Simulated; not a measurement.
**A series of single points on Pb**

System: Pb (2 atoms in the cell).
Method: DFT r2SCAN, scalar-relativistic, plane waves, PAW, no spin polarisation.

The 5 runs differ only in the geometry, by a strain of the cell at fixed fractional positions. Against run 3, the strain is εzz = η. The structure derives from an entry of the Crystallography Open Database.

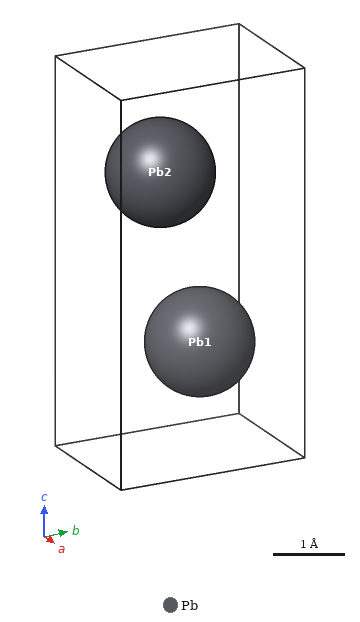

Figure 1. The structure of run 3 (spheres-only view of the cell of the calculation, seen slightly off an axis; atoms are numbered from 1 in the order of the input). An atom can appear more than once, as a periodic image.

**Input of run 3**
```yaml
crystal:
  lattice:
    - [3.6540007251, 0.0, 0.0]
    - [-1.8270003626, 3.1644574534, 0.0]
    - [0.0, 0.0, 5.59]
  atoms:
    - { symbol: Pb, position: [0.3333333333, 0.6666666667, 0.25] }
    - { symbol: Pb, position: [0.6666666667, 0.3333333333, 0.75] }
basis:
  ecutwfc: 500
kpoints:
  mp_grid: { grid: [18, 18, 10] }
hamiltonian:
  xc: r2scan
scf:
  occupations: { method: gaussian, width: 0.15 }
output:
  forces: true
  stress: true
  eigenvalues: true
```

Command:
```bash
dft run input.yaml --threads 1 --pin off --max-ram 2560MiB --backend cpu --events-out ev --progress --plain --runs-dir out
```

Lattice vectors (Å) and fractional positions of run 3:
```
   3.654001    0.000000    0.000000
  -1.827000    3.164457    0.000000
   0.000000    0.000000    5.590000
Pb  0.333333  0.666667  0.250000
Pb  0.666667  0.333333  0.750000
```

Run 2 differs from it as follows:
```diff
-    - [0.0, 0.0, 5.59]
+    - [0.0, 0.0, 5.45025]
```

**Results, with one run withheld**

| run | strain parameter η (%) | free energy per atom, from the lowest run given (meV) | pressure (GPa) |
| --- | --- | --- | --- |
| 1 | −5.0000 | 16.09 | 0.97 |
| 2 | −2.5000 | ? | ? |
| 3 | 0.0000 | 0.00 | −1.46 |
| 4 | 2.5000 | 2.59 | −2.37 |
| 5 | 5.0000 | 11.63 | −3.17 |

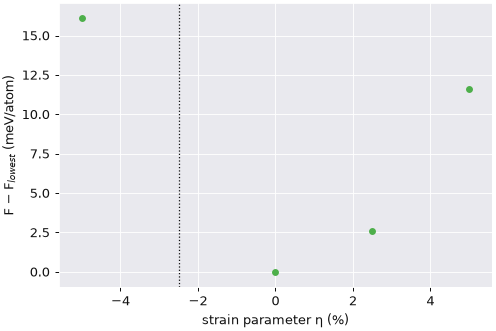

Figure 2. Free energy per atom of the runs given; the dotted line marks run 2.

What should run 2 give?

A quadratic polynomial in the coordinate, fitted to the 4 runs given, misses them by at most 0.14 meV per atom. With x = η − 0.6250, it reads F = 0.04554 + 0.24962 x + 0.55091 x² (meV per atom). At run 2 it gives 4.65 meV per atom, and the run itself gives 3.57. The fit has its minimum at η = 0.3984 %. The fit misses that run by 1.08 meV per atom.

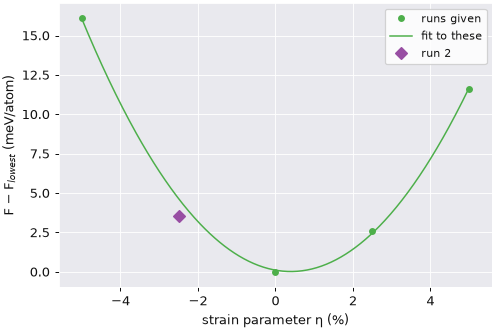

Figure 3. The fit and the withheld run.

**Output, shortened to warnings, some set-up lines, iterations and results (run 2)**
```
Basis set: ecut = 500 eV, 1591 PW (Γ), exchange–correlation on 108×108×160 points (64 copies of the dense FFT grid, shifted against one another)
Symmetry: 24 space group operations
k-points: 222 of 3240
Initial density: superposition of atomic densities (neutral atoms: chi_scale 0, normalization atom), corrected by the library's trained network
[...]
SCF iter   1: F=—  HF=-23841.636455 eV  |F-HF|=—  |Δ(HF+E_count)|=         —  Δρ=6.93e-3  dr2=2.03e-2  dr2_τ=1.22e-3  ethr=1.77e-3  ⟨swp⟩=5.6  Hψ=19315  notcnv=0
SCF iter   2: F=—  HF=-23841.635289 eV  |F-HF|=—  |Δ(HF+E_count)|=   1.17e-3  Δρ=3.14e-3  dr2=4.53e-3  dr2_τ=1.25e-4  ethr=7.27e-5  ⟨swp⟩=3.0  Hψ=9260  notcnv=0
SCF iter   3: F=—  HF=-23841.634636 eV  |F-HF|=—  |Δ(HF+E_count)|=   6.53e-4  Δρ=5.35e-4  dr2=2.85e-4  dr2_τ=3.20e-6  ethr=1.62e-5  ⟨swp⟩=2.0  Hψ=6980  notcnv=0
SCF iter   4: F=—  HF=-23841.634832 eV  |F-HF|=—  |Δ(HF+E_count)|=   1.96e-4  Δρ=2.81e-4  dr2=4.70e-5  dr2_τ=7.02e-7  ethr=1.02e-6  ⟨swp⟩=2.0  Hψ=7039  notcnv=0
SCF iter   5: F=—  HF=-23841.634864 eV  |F-HF|=—  |Δ(HF+E_count)|=   3.24e-5  Δρ=9.80e-5  dr2=4.53e-6  dr2_τ=2.55e-7  ethr=1.68e-7  ⟨swp⟩=2.9  Hψ=7140  notcnv=0
SCF iter   6: F=—  HF=-23841.634866 eV  |F-HF|=—  |Δ(HF+E_count)|=   1.73e-6  Δρ=1.16e-5  dr2=1.11e-7  dr2_τ=7.00e-10  ethr=1.62e-8  ⟨swp⟩=2.5  Hψ=7070  notcnv=0
SCF iter   7: F=-23841.634866 eV  HF=-23841.634866 eV  |F-HF|=1.93e-8  |Δ(HF+E_count)|=   2.07e-7  Δρ=4.00e-6  dr2=1.62e-8  dr2_τ=1.01e-10  ethr=3.57e-10  ⟨swp⟩=7.5  Hψ=18822 …
SCF 1 converged in 7 iterations: F = -23841.634866 eV  dr2 = 1.62e-8
SCF converged after 7 iterations
Free energy (F): -23841.634866 eV
Harris-Foulkes:  -23841.634866 eV  (|F-HF|=1.93e-8)
Internal energy: -23841.623140 eV  (E = F + TS)
E sigma→0 (E₀):  -23841.629003 eV
Entropy (-TS):   -0.011727 eV (-5.863 meV/atom)
Fermi energy:    10.340088 eV
--- Per-component energies (eV) ---
  E_band       = -105.873665
  E_kinetic    = 576.302917
  E_local      = -2090.948367  (includes V_loc(G=0)·N_el)
  E_nonlocal   = 700.705582
  E_hartree    = 831.767026
  E_xc         = -415.586081
  E_vxc        = -289.428763  (∫ρ·V_xc dr)
  E_paw        = -20867.811277  (= ΣΔE_a)
  E_vpaw       = -687.523086  (= ΣTr[D̂ρ^β])
  E_aug_tail   = 0.000037  (compensation charges beyond the density's cutoff)
  E_vtau       = 21.482200  (kinetic-family band-sum trace: ∫τ·v_τ [+ j·A + Jᵃ·Aᵃ] dr)
  E_ewald      = -2577.983982
  E_core_change = 1.931005  (= ΣΔE_core)
  E_smearing   = -0.011727  (= −TS)
  E_closure    = -0.000000  (closes the sum)
  Σ components = -23841.634866   (vs F -23841.634866, Δ=0.00e0)
--- Forces (eV/Å), atoms counted from 1 ---
  atom   1  Pb     0.00000000     0.00000000    -0.00000000
  atom   2  Pb    -0.00000000    -0.00000000     0.00000000
  max |Σ_I F_I| component: 1.85e-17 eV/Å
--- Stress (GPa, compression-positive) ---
       -1.335021       0.000000       0.000000
        0.000000      -1.335021       0.000000
        0.000000       0.000000       1.498993
  P = ⅓ Tr σ = -0.3903 GPa (-3.903 kbar)
```

Notes: Spin–orbit coupling is left out, which matters for Pb.

Timing: 5 timed runs behind this (r2SCAN single point; inputs of 2 atoms) needed 24 to 29 s of wall time each (median 28 s), on one thread of Intel Xeon Platinum 8259CL (Skylake/Cascade Lake). The hosts were shared with other jobs. The program was a development build.
